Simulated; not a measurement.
```
CELL_PARAMETERS angstrom
2.02120 2.02115 0.00000
-2.02120 2.02115 2.86887
2.02120 -2.02115 2.86887
ATOMIC_POSITIONS crystal
Al 0.00000 0.50000 0.47341
Al 0.00000 0.00000 0.97341
Ni 0.50000 0.49993 0.01215
Ni 0.50000 0.99993 0.51215
```

Space group Pm (the run itself found P1); a point of a scan over the structure, not its minimum; a cell that goes back to a database of computed crystals (as listed there, or changed since), not necessarily the ambient phase; not relaxed (largest force 1.0 eV/Å); computed without spin polarisation; PAW files of the earlier set (soft_1).

Computed with DFT PBEsol, scalar-relativistic, plane waves, PAW.

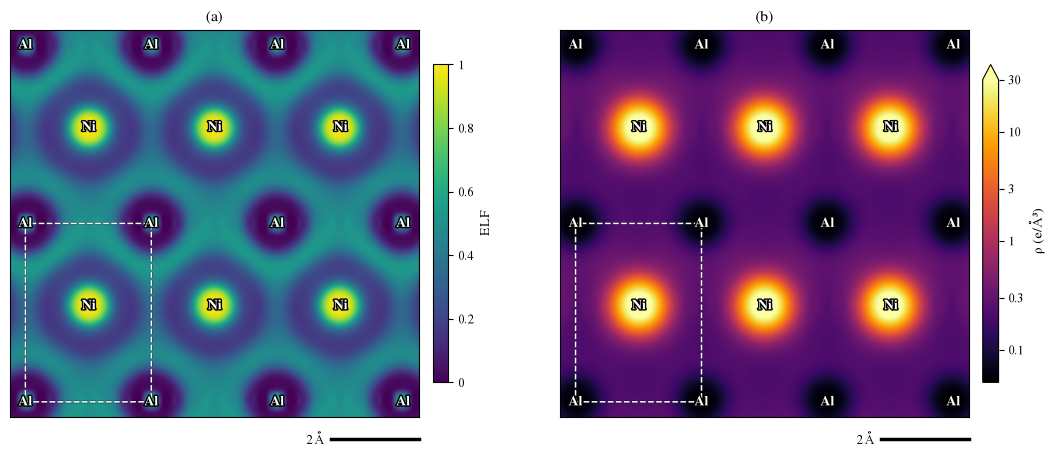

AlNi. (a) electron localisation function; (b) valence charge density (pseudo) on the (010) plane of the standardised cell.

Q: What does the map show?

A: The plane passes through Al and Ni nuclei. Al–Ni (2.35 Å): the density is about 0.37 e/Å³ at the midpoint; the ELF is about 0.40 at the midpoint. Al–Ni (2.61 Å): ρ is about 0.25 e/Å³ halfway; the ELF is about 0.40 at the midpoint. Between the atoms the lowest density in this plane is 0.21 e/Å³. The features right at Ni lie inside the PAW spheres, where the map follows smoothed inner orbitals and isn't to be read closely.

Time and hardware: the PBEsol single point behind this (2 atoms in its input) took 16 s (wall time) on 4 threads of Intel Xeon 6975P-C (Granite Rapids), with a peak memory of 1.3 GiB. Command: `dft run input.yaml --threads 4 --pin off --max-ram 8192MiB --backend cpu --events-out ev --progress --plain --runs-dir out`. The host was shared, and the program was a development build.
